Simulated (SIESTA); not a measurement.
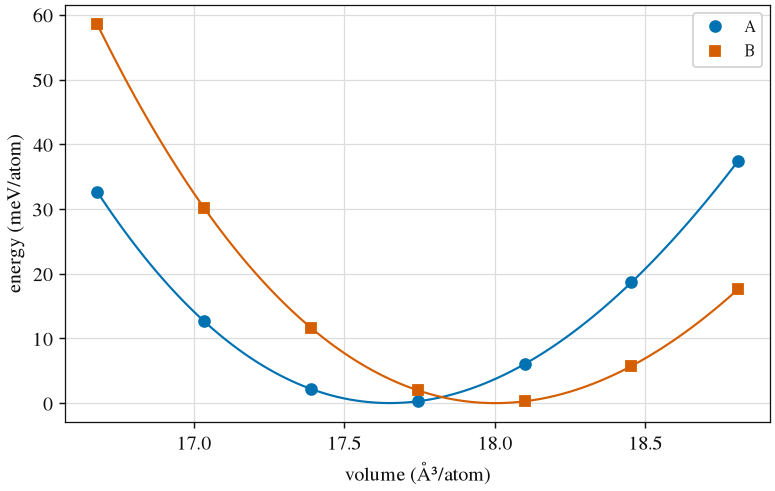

The figure compares two calculations of the energy against volume, each curve from its own zero. The first is for WS₂, space group R3m (No. 160).

The cell holds 3 atoms.

Method: DFT in numerical atomic orbitals with pseudopotentials, no spin polarisation; energies at scaled volumes of the given cell, shape and fractions fixed, counted from the fit's minimum, third-order Birch-Murnaghan fit (SIESTA 5.4.2). Level: PBEsol.

k mesh 10×10×10; occupations Fermi–Dirac; smearing width 0.05 eV; potentials PseudoDojo 0.4 standard, converted to PSML, two zetas on semicore shells; program settings basis DZP, mesh cutoff 800 Ry.

In the second, the level changes from PBEsol to LDA.

Question: Which of A and B is the second calculation, and what did the change do?

Answer: A. The equilibrium volume falls from 18.00 to 17.65 Å³/atom (−1.9 %) and the bulk modulus rises from 169 to 177 GPa (+4.7 %).

For both, limits of the calculation: mulliken charges of long orbitals; short basis over semicore shells; the atomic fractions, and in a volume scan the shape, are frozen while scaling, which makes layered, chain and framework solids too stiff.

V0 and the bulk modulus come from third-order Birch–Murnaghan fits.

Wall time of the runs with 3 atoms in the input, where recorded: LDA single point (6 runs), 3.3 to 3.7 min each; PBEsol single point (6 runs), 3.6 to 3.9 min each; LDA equation of state, 25 min; PBEsol equation of state, 26 min. They ran on one thread of Arm Neoverse V1. Each time covers all that its run computed. The hosts were shared with other jobs.
